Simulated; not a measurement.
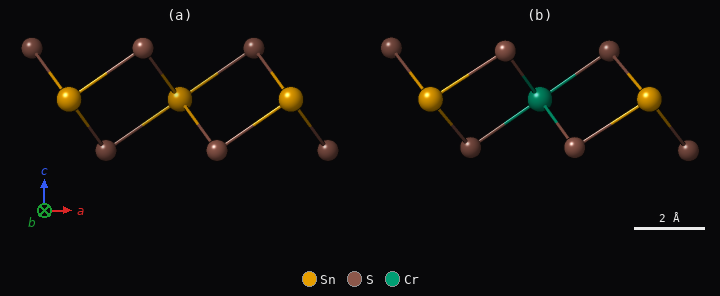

Left: perfect SnS2. Right: the same region with one point defect, after relaxing the atoms in a supercell of 72 sites. Style: ball-and-stick. Shown: the atoms within 5.4 Å of one point, in a slice 4.2 Å thick across the line of sight, along the b axis.

Method: DFT PBE, scalar-relativistic, plane waves, PAW. (plane-wave cutoff 420 eV; k-point mesh 1 × 1 × 1; occupations gaussian; smearing width 0.01 eV; collinear spin) The cell is small and the k-mesh coarse, so the numbers are rough. A uniform background neutralises the charged cell. The axes drawn are those of the host's conventional cell.

### What kind of defect was made?

A tin atom is replaced by chromium.

The charge state of the cell is −1.

### How does the lattice respond?

In the host the Sn atom has 6 S at 2.60 Å; the Cr atom ends with 6 S at 2.44 Å. Of the host's atoms, a sulfur atom moves furthest from its site, by 0.16 Å. The cell's net moment is 3.00 μB.

Limits of the set-up: layers or molecules are held without a dispersion correction, so any spacing between them is unreliable.

Wall-clock times with 72 atoms in the input, where recorded: PBE single point, 27 s; PBE relaxation, 5 min. They ran on 4 threads of AMD EPYC 7R43 (Zen 3). The times give a sense of scale, and aren't a controlled comparison. The machines were shared, so the times are rough. The program was a development build.
